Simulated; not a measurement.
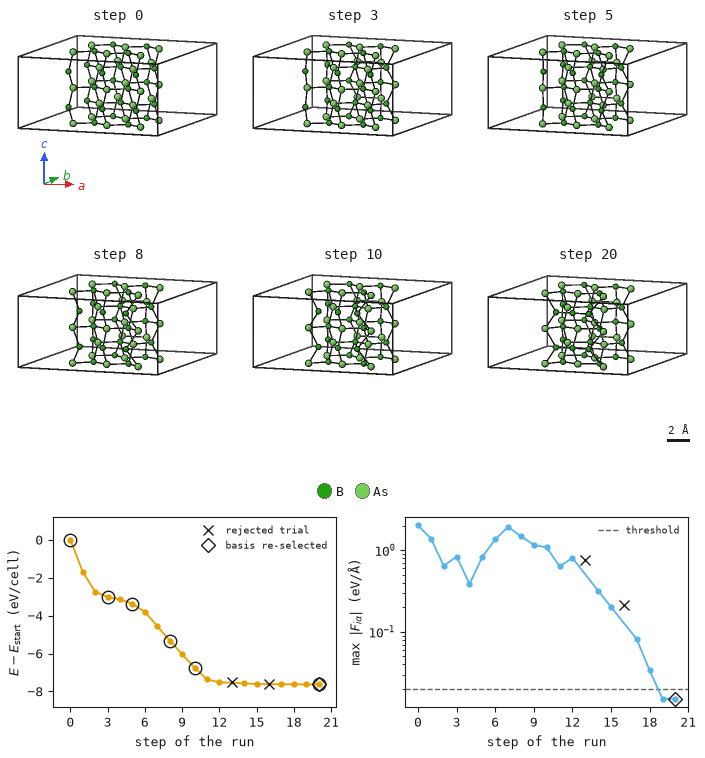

Frames of a relaxation of a wire of composition BAs, marked on the history of the run. The picture is a ball-and-stick view of the 2 repeat of the cell, with the vacuum cut short (origin shifted), seen slightly off an axis.

Case: wire along [1 1 0], 20 atoms a period.

The calculation used DFT PBE, scalar-relativistic, plane waves, PAW.

Input
```yaml
crystal:
  lattice:
    - [15.8, 0.0, 0.0]
    - [0.0, 17.7, 0.0]
    - [0.0, 0.0, 3.4003508876]
  atoms:
    - { symbol: B, position: [0.5, 0.5339606098, 0.0], spin: 0.3 }
    - { symbol: B, position: [0.5, 0.2622757317, 0.0], spin: 0.3 }
    - { symbol: As, position: [0.5, 0.6018818293, 0.5], spin: 0.3 }
    - { symbol: As, position: [0.5, 0.3301969512, 0.5], spin: 0.3 }
    - { symbol: B, position: [0.3923939593, 0.6698030488, 0.5], spin: 0.3 }
    - { symbol: B, position: [0.3923939593, 0.3981181707, 0.5], spin: 0.3 }
    - { symbol: As, position: [0.6076060407, 0.7377242683, 0.0], spin: 0.3 }
    - { symbol: As, position: [0.6076060407, 0.4660393902, 0.0], spin: 0.3 }
    - { symbol: B, position: [0.6076060407, 0.6698030488, 0.5], spin: 0.3 }
    - { symbol: B, position: [0.6076060407, 0.3981181707, 0.5], spin: 0.3 }
    - { symbol: As, position: [0.3923939593, 0.7377242683, 0.0], spin: 0.3 }
    - { symbol: As, position: [0.3923939593, 0.4660393902, 0.0], spin: 0.3 }
    - { symbol: B, position: [0.2847879185, 0.5339606098, 0.0], spin: 0.3 }
    - { symbol: B, position: [0.2847879185, 0.2622757317, 0.0], spin: 0.3 }
    - { symbol: B, position: [0.7152120815, 0.5339606098, 0.0], spin: 0.3 }
    - { symbol: B, position: [0.7152120815, 0.2622757317, 0.0], spin: 0.3 }
    - { symbol: As, position: [0.2847879185, 0.6018818293, 0.5], spin: 0.3 }
    - { symbol: As, position: [0.2847879185, 0.3301969512, 0.5], spin: 0.3 }
    - { symbol: As, position: [0.7152120815, 0.6018818293, 0.5], spin: 0.3 }
    - { symbol: As, position: [0.7152120815, 0.3301969512, 0.5], spin: 0.3 }
basis:
  ecutwfc: 420
kpoints:
  mp_grid: { grid: [1, 1, 10] }
hamiltonian:
  xc: pbe
scf:
  occupations: { method: gaussian, width: 0.05 }
  lower_state_search: "off"
output:
  forces: true
  stress: true
  eigenvalues: true
  populations: true
  write_density: true
  write_potential: true
  elf: true
  volumetric_format: npy
magnetization:
  spin_polarized: true
relax:
  adjacent_minimum: "off"
  f_tol: 0.02
  max_steps: 45
  cell: { fix: [a, b, alpha, beta, gamma], stress_tol: 0.03 }
```

Launched with:
```bash
dft run input.yaml --threads 4 --pin off --max-ram 11264MiB --backend cpu --events-out ev --progress --plain --runs-dir out
```

### Describe the path.

The energy falls by 7.622 eV per cell of the calculation in 17 accepted moves (20 points after the start). Largest force component: 2 eV/Å at the start, 0.015 eV/Å at the end. The line search rejected the trial steps at points 13, 16 of the run, counted from 0. At 1 point the geometry stayed and the basis and grid were re-selected for the new cell (energy shift of 2.7 meV per cell of the calculation at most each time). The largest moves relative to the centre of the atoms, 1.75 Å, are those of B14 and B16. Largest moves by element: B 1.75 Å, As 0.82 Å. Along the periodic axis the drawn cell goes c 6.801 → 6.683 Å (−1.7 %). Among the contacts that change: B2–B14 3.400 → 1.649 Å, As4–B14 3.987 → 2.735 Å, As7–As11 3.400 → 2.496 Å, As4–As18 3.400 → 3.085 Å. New near contacts form, among them: As7–As11 (3.40 → 2.50 Å), B2–B14 (3.40 → 1.65 Å), B2–B16 (3.40 → 1.65 Å). Bond angles that change, for instance: B6–As18–B14 109.5° → 83.5°, B5–As17–B13 109.5° → 90.3°, B6–As4–B10 109.5° → 127.0°. The program noted that the starting moments weren't kept. The run may lie on a higher electronic state than the lowest, so the end point isn't shown to be the ground-state structure. Cost: 30 min on 4 threads of Intel(R) Xeon(R) Platinum 8259CL CPU @ 2.50GHz (Skylake/Cascade Lake), on a shared host, peak memory 3.8 GiB. Energy changes below include the shifts from bases selected anew. From step 0 to 3: B atoms move most (0.52 Å), energy −3.015 eV per cell of the calculation. From step 3 to 5: B atoms move most (0.39 Å), energy −0.354 eV per cell of the calculation. From step 5 to 8: B atoms move most (0.59 Å), energy −1.947 eV per cell of the calculation. From step 8 to 10: B atoms move most (0.39 Å), energy −1.434 eV per cell of the calculation. From step 10 to 20: B atoms move most (0.33 Å), energy −0.872 eV per cell of the calculation.
